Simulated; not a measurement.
```yaml
crystal:
  lattice:
    - [3.98757, 0.00000, 0.00000]
    - [0.00000, 6.17364, 0.00000]
    - [0.00000, 0.00000, 9.86622]
  atoms:
    - { symbol: Tb, position: [0.00000, 0.00000, 0.00000] }
    - { symbol: Tb, position: [0.50000, 0.50000, 0.50000] }
    - { symbol: Ge, position: [0.50000, 0.29176, 0.16858] }
    - { symbol: Ge, position: [0.00000, 0.79176, 0.66858] }
    - { symbol: Ge, position: [0.00000, 0.20824, 0.33142] }
    - { symbol: Ge, position: [0.50000, 0.70824, 0.83142] }
    - { symbol: Ge, position: [0.00000, 0.79176, 0.33142] }
    - { symbol: Ge, position: [0.50000, 0.29176, 0.83142] }
    - { symbol: Ge, position: [0.00000, 0.20824, 0.66858] }
    - { symbol: Ge, position: [0.50000, 0.70824, 0.16858] }
    - { symbol: Ge, position: [0.00000, 0.50000, 0.00000] }
    - { symbol: Ge, position: [0.50000, 0.00000, 0.50000] }
```

Space group Immm; spin-polarised. Net moment 5.8 μB in the 6-atom cell of the calculation; other magnetic orders weren't tried. The f shell is treated without a Hubbard term, which puts its levels too near the Fermi level and can give the wrong valence. The cell comes from a database of computed structures, not from a measurement.

Theory: DFT PBE, scalar-relativistic, plane waves, PAW.

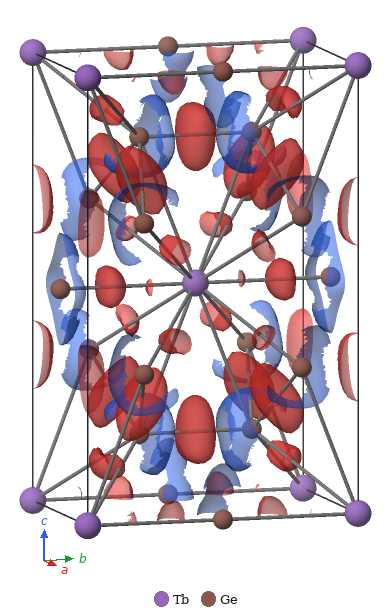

TbGe₅. Density of the crystal less the sum of free-atom densities: red surfaces at +0.03 and blue ones at −0.03 e/Å³, in the conventional cell seen slightly off an axis (the regions close to the nuclei are left out). Cores are masked to 1.0 Å (Tb) and 0.8 Å (Ge).

Core electrons are frozen (PAW), so the fields are smoothed inside the atomic spheres.

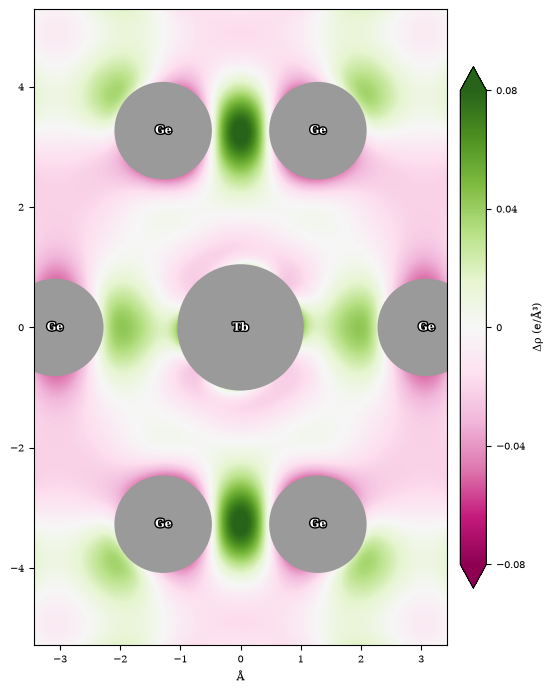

The same field as a map on the (100) plane of the conventional cell, with grey discs over the atomic cores.

> What does the deformation density say about the bonding?

Ge–Ge (2.57 Å): Δρ is +0.09 e/Å³ at the midpoint, where it peaks: a build-up of bond charge.
- Ge–Tb (3.09 Å): Δρ is +0.03 e/Å³ at the midpoint.
- Over the whole cell, outside the masked cores, the largest gain, 0.09 e/Å³, lies 1.3 Å from a germanium nucleus, and the largest loss lies at the edge of the masked core of Ge.
- In all about 0.17 e an atom is rearranged against the free atoms.
- Bader charges: Tb +1.41 and Ge −0.31 to −0.17 e. Among metals such charges hang on how the charge between the atoms is shared out.

The SCF state may not be the lowest one: other magnetic or orbital orders weren't excluded.

Cost: the run behind this (6 atoms in its input) took 9.8 min on 2 threads of Intel Xeon Platinum 8259CL (Skylake/Cascade Lake), with a peak memory of 2.2 GiB. The command was `dft run input.yaml --threads 2 --pin off --max-ram 5120MiB --backend cpu --events-out ev --progress --plain --runs-dir out`. The host was shared, so the time is rough. The program was a development build.
